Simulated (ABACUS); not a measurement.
## ZrS₂: single-point calculation at one volume of an equation of state (part 2 of 2)

ZrS₂ (P-3m1, 3 atoms in the cell); Kohn-Sham DFT of a periodic cell, r2SCAN, SG15 ONCV 1.2 PBE, no spin polarisation (ABACUS 3.10.1); cutoff 1360.57 eV, 6×6×4 k-mesh, fermi-dirac of 0.05 eV. The structure derives from a Materials Project entry. It belongs to a series of runs on one base structure; here: volume scaled by 1.06.

Geometry of the input (Å; fractional positions):
```
3.7638  0.0000  0.0000
-1.8819  3.2595  0.0000
0.0000  0.0000  6.1596
Zr 0.0000  0.0000  0.0000
S  0.3333  0.6667  0.2379
S  0.6667  0.3333  0.7621
```

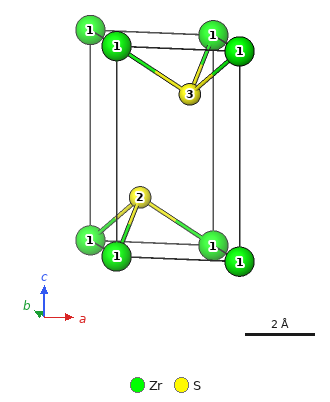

*The structure (ball-and-stick view of the cell of the calculation, seen slightly off an axis; atoms are numbered from 1 in the order of the input).*

### Output, continued
```
----------------------------------------------------------

 LCAO ALGORITHM --------------- ION=   1  ELEC=   3--------------------------------

 Density error is 0.0245070358401
----------------------------------------------------------
     Energy           Rydberg                 eV
----------------------------------------------------------
 E_KohnSham     -136.1868639282      -1852.9173421744
 E_Harris       -137.0428367803      -1864.5634502959
 E_Fermi        0.4591662707         6.2472776105
----------------------------------------------------------

 LCAO ALGORITHM --------------- ION=   1  ELEC=   4--------------------------------

 Density error is 0.00784369309663
----------------------------------------------------------
     Energy           Rydberg                 eV
----------------------------------------------------------
 E_KohnSham     -136.1911447300      -1852.9755854704
 E_Harris       -135.8078851401      -1847.7610712347
 E_Fermi        0.4573579144         6.2226736608
----------------------------------------------------------

 LCAO ALGORITHM --------------- ION=   1  ELEC=   5--------------------------------

 Density error is 0.000674031307348
----------------------------------------------------------
     Energy           Rydberg                 eV
----------------------------------------------------------
 E_KohnSham     -136.1915881034      -1852.9816178749
 E_Harris       -136.1567963845      -1852.5082522555
 E_Fermi        0.4583008697         6.2355032262
----------------------------------------------------------

 LCAO ALGORITHM --------------- ION=   1  ELEC=   6--------------------------------

 Density error is 0.000145537131316
----------------------------------------------------------
     Energy           Rydberg                 eV
----------------------------------------------------------
 E_KohnSham     -136.1915928382      -1852.9816822951
 E_Harris       -136.1966995165      -1853.0511622185
 E_Fermi        0.4584639235         6.2377216870
----------------------------------------------------------

 LCAO ALGORITHM --------------- ION=   1  ELEC=   7--------------------------------

 Density error is 5.1782457487e-05
----------------------------------------------------------
     Energy           Rydberg                 eV
----------------------------------------------------------
 E_KohnSham     -136.1915930118      -1852.9816846575
 E_Harris       -136.1898247174      -1852.9576257783
 E_Fermi        0.4584473863         6.2374966870
----------------------------------------------------------

 LCAO ALGORITHM --------------- ION=   1  ELEC=   8--------------------------------

 Density error is 6.01713687348e-06
----------------------------------------------------------
     Energy           Rydberg                 eV
----------------------------------------------------------
 E_KohnSham     -136.1915930248      -1852.9816848338
 E_Harris       -136.1914627248      -1852.9799120122
 E_Fermi        0.4584476965         6.2375009070
----------------------------------------------------------

 LCAO ALGORITHM --------------- ION=   1  ELEC=   9--------------------------------

 Density error is 2.46409027697e-06
----------------------------------------------------------
     Energy           Rydberg                 eV
----------------------------------------------------------
 E_KohnSham     -136.1915930246      -1852.9816848320
 E_Harris       -136.1914962205      -1852.9803677449
 E_Fermi        0.4584509295         6.2375448952
----------------------------------------------------------

 LCAO ALGORITHM --------------- ION=   1  ELEC=  10--------------------------------

 Density error is 1.92990340413e-07
----------------------------------------------------------
     Energy           Rydberg                 eV
----------------------------------------------------------
 E_KohnSham     -136.1915930247      -1852.9816848330
 E_Harris       -136.1915973594      -1852.9817438094
 E_Fermi        0.4584489274         6.2375176544
----------------------------------------------------------

 LCAO ALGORITHM --------------- ION=   1  ELEC=  11--------------------------------

 Density error is 2.19770815342e-08
----------------------------------------------------------
     Energy           Rydberg                 eV
----------------------------------------------------------
 E_KohnSham     -136.1915930247      -1852.9816848331
 E_KS(sigma->0) -136.1915930212      -1852.9816847860
 E_Harris       -136.1915933609      -1852.9816894078
 E_band         -15.7055828233       -213.6854168082
 E_one_elec     -60.3634415083       -821.2867554024
 E_Hartree      36.4135242808        495.4314144809
 E_xc           -20.8176571664       -283.2387564734
 E_Ewald        -91.4240186240       -1243.8875873440
 E_entropy(-TS) -0.0000000069        -0.0000000941
 E_descf        0.0000000000         0.0000000000
 E_exx          0.0000000000         0.0000000000
 E_Fermi        0.4584487841         6.2375157048
----------------------------------------------------------

 charge density convergence is achieved
 final etot is -1852.9816848 eV
 EFERMI = 6.2375157048 eV

 STATE ENERGY(eV) AND OCCUPATIONS    NSPIN == 1
 1/24 kpoint (Cartesian) = 0.0000 0.0000 0.0000 (2151 pws)
       1       -45.7711      0.0138889
       2       -22.7856      0.0138889
       3       -22.6606      0.0138889
       4       -22.6606      0.0138889
       5       -7.40560      0.0138889
       6       -6.13567      0.0138889
       7        1.52595      0.0138889
       8        2.85256      0.0138889
       9        2.85256      0.0138889
      10        5.42175      0.0138889
      11        5.42175      0.0138889
      12        5.53092      0.0138889
      13        7.45050    4.04442e-13
      14        7.45050    4.04442e-13
      15        8.25549    4.11884e-20
      16        10.7072    2.08500e-41

 2/24 kpoint (Cartesian) = -0.044282 0.025566 0.0000 (2151 pws)
       1       -45.7679      0.0833333
       2       -22.7755      0.0833333
       3       -22.7104      0.0833333
       4       -22.6715      0.0833333
       5       -7.16345      0.0833333
       6       -6.19045      0.0833333
       7        1.86686      0.0833333
       8        2.65135      0.0833333
       9        2.99302      0.0833333
      10        4.10843      0.0833333
      11        4.90489      0.0833333
      12        5.51616      0.0833333
      13        7.49364    1.02385e-12
      14        8.08941    6.84631e-18
      15        8.53239    9.72193e-22
      16        10.3491    1.61374e-37

 3/24 kpoint (Cartesian) = -0.088563 0.051132 0.0000 (2153 pws)
       1       -45.7616      0.0833333
       2       -22.8091      0.0833333
       3       -22.7537      0.0833333
       4       -22.6933      0.0833333
       5       -6.66419      0.0833333
       6       -6.25982      0.0833333
       7        2.07217      0.0833333
       8        2.75123      0.0833333
       9        2.88582      0.0833333
      10        3.17071      0.0833333
      11        4.42064      0.0833333
      12        4.71470      0.0833333
      13        7.20530    3.27126e-10
      14        8.76019    1.02126e-23
      15        9.08035    1.69137e-26
      16        10.9624    7.60622e-43

 4/24 kpoint (Cartesian) = 0.13285 0.23009 0.0000 (2202 pws)
       1       -45.7585      0.0416667
       2       -22.8571      0.0416667
       3       -22.7434      0.0416667
       4       -22.7042      0.0416667
       5       -6.50990      0.0416667
       6       -6.16157      0.0416667
       7        1.44154      0.0416667
       8        3.01433      0.0416667
       9        3.16704      0.0416667
      10        3.34638      0.0416667
      11        3.96890      0.0416667
      12        4.35576      0.0416667
      13        7.05340    3.41309e-09
      14        8.99079    5.07154e-26
      15        9.22930    4.30020e-28
      16        11.2778    6.92459e-46

 5/24 kpoint (Cartesian) = -0.044282 0.076698 0.0000 (2145 pws)
       1       -45.7632      0.0833333
       2       -22.7747      0.0833333
       3       -22.7601      0.0833333
       4       -22.6972      0.0833333
       5       -6.77667      0.0833333
       6       -6.26387      0.0833333
       7        2.43186      0.0833333
       8        2.57197      0.0833333
       9        2.75900      0.0833333
      10        3.40788      0.0833333
      11        4.02886      0.0833333
      12        5.11661      0.0833333
      13        7.79868    2.29485e-15
      14        8.23231    3.92848e-19
      15        9.08167    1.64749e-26
      16        10.1695    5.86008e-36

 6/24 kpoint (Cartesian) = 0.13285 0.17896 0.0000 (2181 pws)
       1       -45.7584       0.166667
       2       -22.8314       0.166667
       3       -22.7443       0.166667
       4       -22.7297       0.166667
       5       -6.42971       0.166667
       6       -6.24874       0.166667
       7        1.85345       0.166667
       8        2.59031       0.166667
       9        3.23735       0.166667
      10        3.36357       0.166667
      11        3.64951       0.166667
      12        4.33291       0.166667
      13        7.71551    2.42208e-14
      14        8.78194    1.32210e-23
      15        9.09709    2.42053e-26
      16        10.5094    1.30959e-38

[... levels at 18 further k points ...]

 correction force for each atom along direction 1 is -4.30998e-14
 correction force for each atom along direction 2 is 7.16094e-15
 correction force for each atom along direction 3 is 1.47694e-14
------------------------------------------------------------------------------------------
 TOTAL-FORCE (eV/Angstrom)
------------------------------------------------------------------------------------------
                       Zr1         0.0000000000         0.0000000000         0.0000000000
                        S1         0.0000000000         0.0000000000        -0.5862910687
                        S2         0.0000000000         0.0000000000         0.5862910687
------------------------------------------------------------------------------------------

----------------------------------------------------------------
 TOTAL-STRESS (KBAR)
----------------------------------------------------------------
       -50.6198643506         0.0000000000        -0.0000000000
        -0.0000000000       -50.6198643486         0.0000000000
         0.0000000000         0.0000000000       -38.6188311400
----------------------------------------------------------------
 TOTAL-PRESSURE: -46.619520 KBAR

 --------------------------------------------
 !FINAL_ETOT_IS -1852.9816848330674475 eV
 --------------------------------------------
```

### Standard output
```
ABACUS v3.10.1

Total thread number: 4,Local thread limit: 256
               Atomic-orbital Based Ab-initio Computation at UStc

 dft_functional readin is: MGGA_X_R2SCAN+MGGA_C_R2SCAN
 dft_functional in pseudopot file is: PBE
 Please make sure this is what you need
 dft_functional readin is: MGGA_X_R2SCAN+MGGA_C_R2SCAN
 dft_functional in pseudopot file is: PBE
 Please make sure this is what you need

%%%%%%%%%%%%%%%%%%%%%%%%%%%%%%%%%%%%%%%%%%%%%%%%%%%%%%%%%%%%%%%%%%%%%%%%%%%%%%%%%%%%%%%%%%%%%%%%%%%%%%%%%
 Warning: the number of valence electrons in pseudopotential > 4 for Zr: [Kr] 4d2 5s2
 Pseudopotentials with additional electrons can yield (more) accurate outcomes, but may be less efficient.
 If you're confident that your chosen pseudopotential is appropriate, you can safely ignore this warning.
%%%%%%%%%%%%%%%%%%%%%%%%%%%%%%%%%%%%%%%%%%%%%%%%%%%%%%%%%%%%%%%%%%%%%%%%%%%%%%%%%%%%%%%%%%%%%%%%%%%%%%%%%

 UNIFORM GRID DIM        : 45 * 45 * 75
 UNIFORM GRID DIM(BIG)   : 9 * 9 * 15
func,idMGGA_X_R2SCAN 497
func,idMGGA_C_R2SCAN 498
 ---------------------------------------------------------
 Self-consistent calculations for electrons
 ---------------------------------------------------------
 SPIN    KPOINTS         PROCESSORS  THREADS     NBASE
 1       24              4           4           52
 ---------------------------------------------------------
 Use Systematically Improvable Atomic bases
 ---------------------------------------------------------
 ELEMENT ORBITALS        NBASE       NATOM       XC
 Zr      3s2p2d1f-8au    26          1
 S       2s2p1d-7au      13          2
 ---------------------------------------------------------
 Initial plane wave basis and FFT box
 ---------------------------------------------------------
 -------------------------------------------
 SELF-CONSISTENT :
 -------------------------------------------
 START CHARGE      : atomic
 ITER       ETOT/eV          EDIFF/eV         DRHO         DKIN
 GE1     -1.85059915e+03   0.00000000e+00   1.1778e-01   2.6518e-01
 GE2     -1.85195689e+03  -1.35773768e+00   7.9088e-02   1.8853e-01
 GE3     -1.85291734e+03  -9.60453687e-01   2.4507e-02   2.1832e-02
 GE4     -1.85297559e+03  -5.82432959e-02   7.8437e-03   1.4038e-02
 GE5     -1.85298162e+03  -6.03240453e-03   6.7403e-04   1.0550e-03
 GE6     -1.85298168e+03  -6.44202423e-05   1.4554e-04   4.2120e-04
 GE7     -1.85298168e+03  -2.36234515e-06   5.1782e-05   7.4072e-05
 GE8     -1.85298168e+03  -1.76291384e-07   6.0171e-06   6.8898e-06
 GE9     -1.85298168e+03   1.79930205e-09   2.4641e-06   4.0910e-06
 GE10    -1.85298168e+03  -1.06419068e-09   1.9299e-07   1.6517e-07
 GE11    -1.85298168e+03  -2.47486205e-11   2.1977e-08   4.1336e-08
----------------------------------------------------------------
 TOTAL-STRESS (KBAR)
----------------------------------------------------------------
       -50.6198643506         0.0000000000        -0.0000000000
        -0.0000000000       -50.6198643486         0.0000000000
         0.0000000000         0.0000000000       -38.6188311400
----------------------------------------------------------------
 TOTAL-PRESSURE: -46.619520 KBAR
```

### File mulliken.txt
```
 0
CALCULATE THE MULLIkEN ANALYSIS FOR EACH ATOM
 Total charge:	24
Decomposed Mulliken populations
0                             Zeta of Zr              Spin 1
s                                      0              1.9788
s                                      1              0.3918
s                                      2             -0.0088
SUM OVER M+Zeta                                       2.3619

pz                                     0              1.9873
px                                     0              1.9818
py                                     0              1.9823
SUM OVER M                                            5.9513
pz                                     1              0.1820
px                                     1              0.1955
py                                     1              0.1531
SUM OVER M                                            0.5306
SUM OVER M+Zeta                                       6.4819

dz^2                                   0              0.2722
dxz                                    0              0.4496
dyz                                    0              0.5030
dx^2-y^2                               0              0.3421
dxy                                    0              0.4452
SUM OVER M                                            2.0121
dz^2                                   1             -0.0236
dxz                                    1             -0.0154
dyz                                    1             -0.0145
dx^2-y^2                               1             -0.0381
dxy                                    1             -0.0385
SUM OVER M                                           -0.1301
SUM OVER M+Zeta                                       1.8820

fz^3                                   0              0.0288
fxz^2                                  0              0.0367
fyz^2                                  0              0.0318
fzx^2-zy^2                             0              0.0488
fxyz                                   0              0.0589
fx^3-3*xy^2                            0              0.0304
f3yx^2-y^3                             0              0.0426
SUM OVER M                                            0.2781
SUM OVER M+Zeta                                       0.2781

SUM OVER M+Zeta+L                                    11.0039

Total Charge on atom:                 Zr             11.0039


1                              Zeta of S              Spin 1
s                                      0              1.8944
s                                      1              0.0143
SUM OVER M+Zeta                                       1.9087

pz                                     0              1.5387
px                                     0              1.4903
py                                     0              1.4647
SUM OVER M                                            4.4937
pz                                     1              0.0032
px                                     1              0.0027
py                                     1              0.0039
SUM OVER M                                            0.0098
SUM OVER M+Zeta                                       4.5035

dz^2                                   0              0.0194
dxz                                    0              0.0201
dyz                                    0              0.0197
dx^2-y^2                               0              0.0119
dxy                                    0              0.0147
SUM OVER M                                            0.0858
SUM OVER M+Zeta                                       0.0858

SUM OVER M+Zeta+L                                     6.4981

Total Charge on atom:                  S              6.4981


2                              Zeta of S              Spin 1
s                                      0              1.8944
s                                      1              0.0143
SUM OVER M+Zeta                                       1.9087

pz                                     0              1.5387
px                                     0              1.4903
py                                     0              1.4647
SUM OVER M                                            4.4937
pz                                     1              0.0032
px                                     1              0.0027
py                                     1              0.0039
SUM OVER M                                            0.0098
SUM OVER M+Zeta                                       4.5035

dz^2                                   0              0.0194
dxz                                    0              0.0201
dyz                                    0              0.0197
dx^2-y^2                               0              0.0119
dxy                                    0              0.0147
SUM OVER M                                            0.0858
SUM OVER M+Zeta                                       0.0858

SUM OVER M+Zeta+L                                     6.4981

Total Charge on atom:                  S              6.4981
```

### Summary

| quantity | value |
| --- | --- |
| outcome | converged |
| space group (tolerance 0.01 Å) | P-3m1 (164) |
| electrons treated | 24 |
| free energy | −1852.9817 eV |
| Fermi energy | 6.238 eV |
| gap on the k-point mesh | 1.40 eV |
| pressure | −4.66 GPa |
| largest force (length of the vector) | 0.586 eV/Å |
| hardware | 4 threads of AMD EPYC (Zen 3), 16 GiB of memory available, shared host |

### Notes

Points of doubt noted for this run: home made orbitals.
